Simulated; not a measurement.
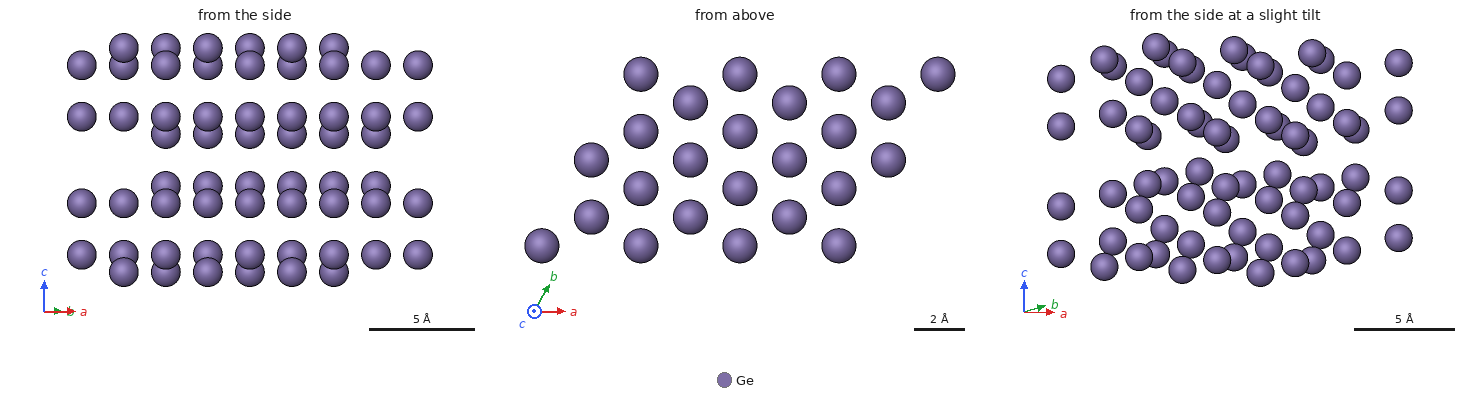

A spheres-only picture of a periodic slab, seen from the side, from above and from the side at a slight tilt. The surface normal points up in side views; the vacuum is left out. 3×2 cells are drawn in the plane, with atoms at the edges repeated.

The cell holds 8 Ge.

**How thick is it?**

About 11 Å from the lowest to the highest atom.

**Count the planes and say what each contains, starting at the top.**

Eight planes: Ge / Ge / Ge / Ge / Ge / Ge / Ge / Ge.

The model was built from a structure listed in the Materials Project. The crystal was then opened or pressed together across a cut. A calculation with the program used it as input.

The r2SCAN single point behind this (8 atoms in its input) took 30 s of wall time on 2 threads of virtual AMD Turin (Zen 5), with a peak memory of 1.2 GiB. The host was shared, and the program was a development build.
